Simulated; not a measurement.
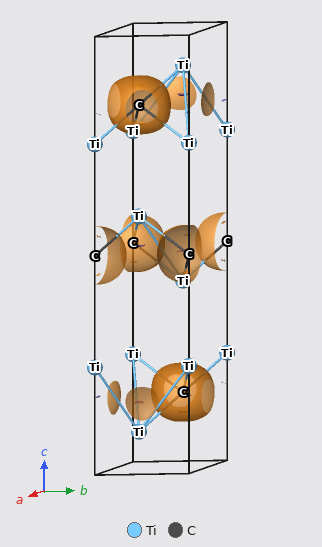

Ti$_{2}$C. Bonding charge density, ρ(crystal) − Σ ρ(neutral atoms): orange surfaces at +0.06 and purple ones at −0.06 e/Å³, in the conventional cell seen slightly off an axis (the regions close to the nuclei are left out). Cores are masked to 1.0 Å (Ti) and 0.6 Å (C).

Space group R-3m. The cell comes from a database of computed structures, not from a measurement.

The calculation used DFT PBE, scalar-relativistic, plane waves, PAW.

In a PAW calculation such maps are meaningful between the atoms, not at the nuclei.

Input

```
crystal:
  lattice:
    - [1.540698181, 0.8895225095, 4.8137698526]
    - [-1.540698181, 0.8895225095, 4.8137698526]
    - [0.0, -1.779045019, 4.8137698526]
  atoms:
    - { symbol: Ti, position: [0.24549783, 0.24549783, 0.24549783] }
    - { symbol: Ti, position: [0.75450217, 0.75450217, 0.75450217] }
    - { symbol: C, position: [0.5, 0.5, 0.5] }
basis:
  ecutwfc: 420
  fft_grid_basis: typed
kpoints:
  mp_grid: { grid: [12, 12, 12] }
hamiltonian:
  xc: pbe
scf:
  occupations: { method: gaussian, width: 0.05 }
output:
  forces: true
  stress: true
  eigenvalues: true
  bader: true
  write_density: true
  volumetric_format: npy
  elf: true
```

Command:

```sh
dft run input.yaml --threads 1 --pin off --max-ram 2560MiB --backend cpu --events-out ev --progress --plain --runs-dir out
```

The picture shows the conventional cell (a = 3.08 Å, b = 3.08 Å, c = 14.44 Å, α = 90.00°, β = 90.00°, γ = 120.00°).

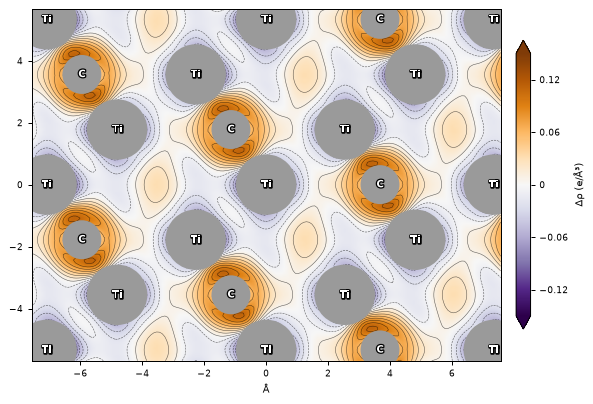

The same field as a map on the (110) plane of the conventional cell, with grey discs over the atomic cores.

Q: Describe the bonding charge.

A: C–Ti (2.11 Å): Δρ is +0.07 e/Å³ at the midpoint (close to a masked core, so read it with care).
- Ti–Ti (2.89 Å): Δρ is about zero at the midpoint.
- Over the whole cell, outside the masked cores, the largest gain, 0.11 e/Å³, lies 0.8 Å from a carbon nucleus and 1.3 Å from a titanium one, and the largest loss lies at the edge of the masked core of Ti.
- The rearranged charge, half the integral of |Δρ|, is about 0.21 e an atom.
- Bader charges: Ti +1.04 and C −2.08 e.

Q: Does the calculation give a gap?

A: It is metallic at this level of theory.

The run behind this (3 atoms in its input) took 22 s of wall time on one thread of Intel Xeon 6975P-C (Granite Rapids), with a peak memory of 0.46 GiB. The host was shared with other jobs. The program was a development build.
